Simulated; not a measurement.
System: AlPd.

Space group P2_13; the calculation finds a residual pressure of about 4 GPa at this fixed cell. The cell comes from a database of computed structures, not from a measurement.

```
Al Pd
1.0
     4.86579    0.00000    0.00000
     0.00000    4.86579    0.00000
     0.00000    0.00000    4.86579
Al Pd
4 4
Direct
  0.84445 0.84445 0.84445
  0.65555 0.15555 0.34445
  0.34445 0.65555 0.15555
  0.15555 0.34445 0.65555
  0.14823 0.14823 0.14823
  0.35177 0.85177 0.64823
  0.64823 0.35177 0.85177
  0.85177 0.64823 0.35177
```

Method: DFT PBE, scalar-relativistic, plane waves, PAW.

> What makes up the frontier states of this crystal?

The calculation finds no gap at the Fermi level.
The states at the Fermi level: Al 3p (60 %), Pd 4d (30 %) and Al 3s (10 %) by Löwdin projection on a minimal orbital set; in space Pd about 80 % and Al about 20 %. The two measures disagree here: the projection uses a minimal set of atomic orbitals, while the spatial cells share out diffuse density by volume.

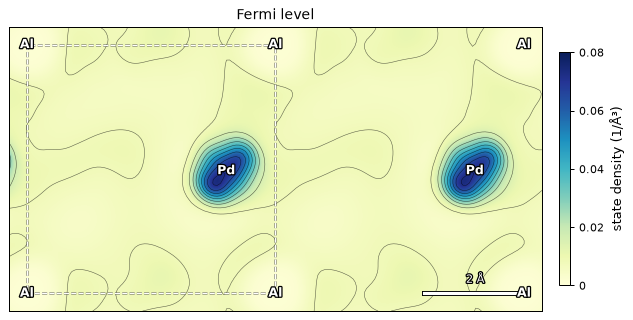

Computed densities of these states (window −0.25 to +0.25 eV about the Fermi level) on the (100) plane of the conventional cell.

Core electrons are frozen (PAW), so the fields are smoothed inside the atomic spheres.

Cost of the run: 20 s on 2 threads of Arm Neoverse N1, with other jobs on the host, peak memory 0.45 GiB.
